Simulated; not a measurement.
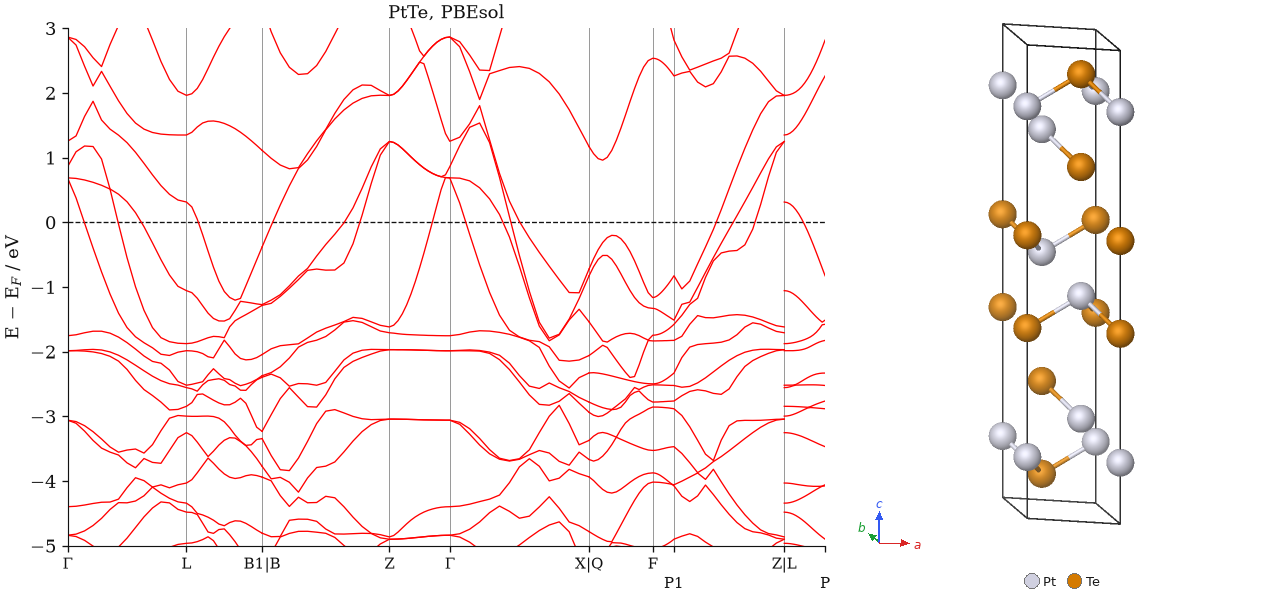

Band structure, beside the structure. Energies are counted from the Fermi level.

System: PtTe, space group R-3m (No. 166), 4 atoms in the primitive cell.

```cif
data_structure
_symmetry_space_group_name_H-M 'P 1'
_symmetry_Int_Tables_number 1
_cell_length_a 7.0431
_cell_length_b 7.0431
_cell_length_c 7.0431
_cell_angle_alpha 32.682
_cell_angle_beta 32.682
_cell_angle_gamma 32.682
_cell_volume 90.60
loop_
_atom_site_label
_atom_site_type_symbol
_atom_site_fract_x
_atom_site_fract_y
_atom_site_fract_z
_atom_site_occupancy
Pt1 Pt 0.12967 0.12967 0.12967 1
Pt2 Pt 0.87033 0.87033 0.87033 1
Te1 Te 0.40200 0.40200 0.40200 1
Te2 Te 0.59800 0.59800 0.59800 1
```

PBEsol, built-in PAW, no spin polarisation, no spin-orbit coupling, 8×8×8 k mesh, 420 eV cutoff, Fermi-Dirac smearing of 0.05 eV.

Q: Is there a gap at the Fermi level?

A: A metal: 4 bands cross the Fermi level along this path.

Q: On which lines of the path do bands cross the Fermi level?

A: Bands cross the Fermi level on Γ–L, L–B1, B–Z, Z–Γ, Γ–X, P1–Z and L–P, and not on Q–F and F–P1.

Spin-orbit coupling is left out, which matters for Pt and Te. The PAW data sets were made with another functional. In reduced coordinates of the cell that was run, L is (0.5, 0, 0), B1 is (0.5, 0.186, −0.186), B is (0.814, 0.5, 0.186), Z is (0.5, 0.5, 0.5), X is (0.343, 0, −0.343), Q is (0.657, 0.343, 0), F is (0.5, 0.5, 0), P1 is (0.657, 0.657, 0.186) and P is (0.814, 0.343, 0.343).

The PBEsol band structure behind this (4 atoms in its input) took 17 s of wall time on 2 threads of AMD EPYC 7R43 (Zen 3), with a peak memory of 0.66 GiB. The command was `dft run input.yaml --threads 2 --pin off --max-ram 5632MiB --backend cpu --events-out ev --progress --plain --runs-dir out`. The host was shared, so the time is rough. The program was a development build.
